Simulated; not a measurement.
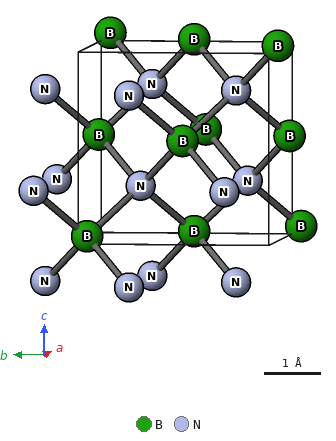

Lattice vibrations of a crystal of BN relaxed at 50 GPa, space group F-43m (No. 216), at the zone centre. The picture is a ball-and-stick view of the conventional cell (4 times the calculation's cell), seen from a free direction. Lengths and directions refer to the drawn axes.

Level of theory: DFT LDA, scalar-relativistic, plane waves, PAW. Set-up: plane-wave cutoff 420 eV; k-point mesh 14 × 14 × 14; occupations fixed; target pressure 50 GPa; no spin polarisation.

Frequencies are those without the non-analytic (LO–TO) term.

Question: List the optical modes.

Answer: The calculation's cell holds 2 atoms, so there are 3 optical modes, in 1 level. The optical modes span T₂. No level is unstable.

```csv
level,symmetry,frequency (cm⁻¹),activity
1,T₂,1210,infrared- and Raman-active
```

The displacement patterns (one member of each degenerate set):

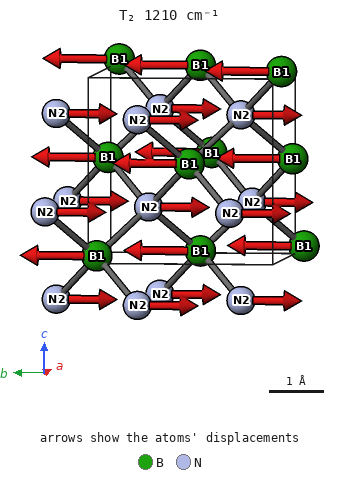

The LDA phonon run behind this took 96 s on one thread of Arm Neoverse V1, with a peak memory of 0.68 GiB. The command was `dft run input.yaml --threads 1 --pin off --max-ram 3072MiB --backend cpu --events-out ev --progress --plain --runs-dir out`. The host was shared with other jobs. The program was a development build.
